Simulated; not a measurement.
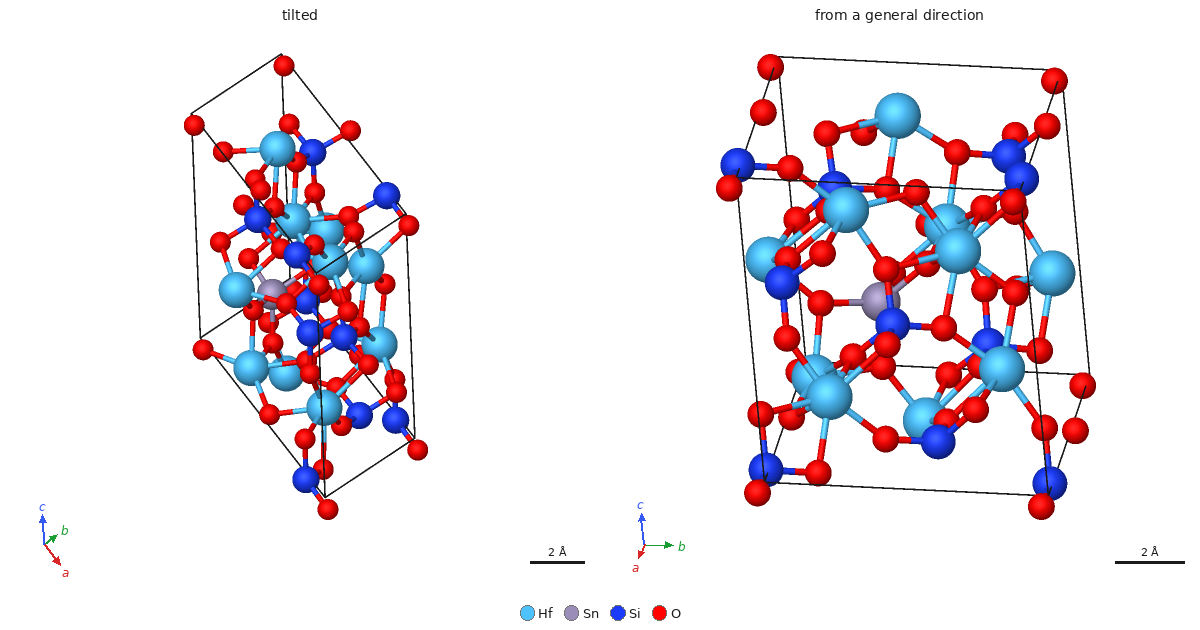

View slightly off an axis and from a general direction, drawn as a ball-and-stick model. The edges of the supercell are marked. The host is HfSiO₄, in a cell of 48 sites, and the cell is neutral.

Q: What kind of defect was put in?

A: Tin on a silicon site (a substitutional impurity). It is bonded to four O at about 1.9 Å. Some metal-metal contacts may not be counted.

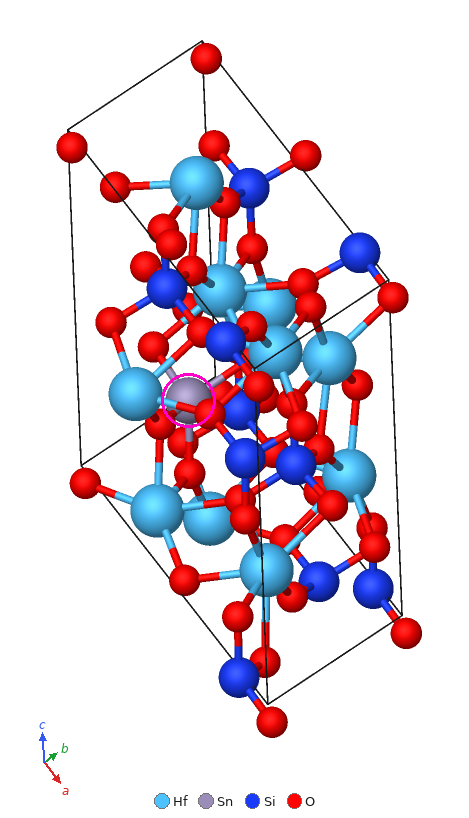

The same cell with a ring at the defect's site.

The atoms were relaxed in the host's cell with DFT PBE, scalar-relativistic, plane waves, PAW.

Time and hardware: the PBE relaxation behind this took 81 s (wall time) on 4 threads of Intel Xeon 6975P-C (Granite Rapids). Shared machine; development build.
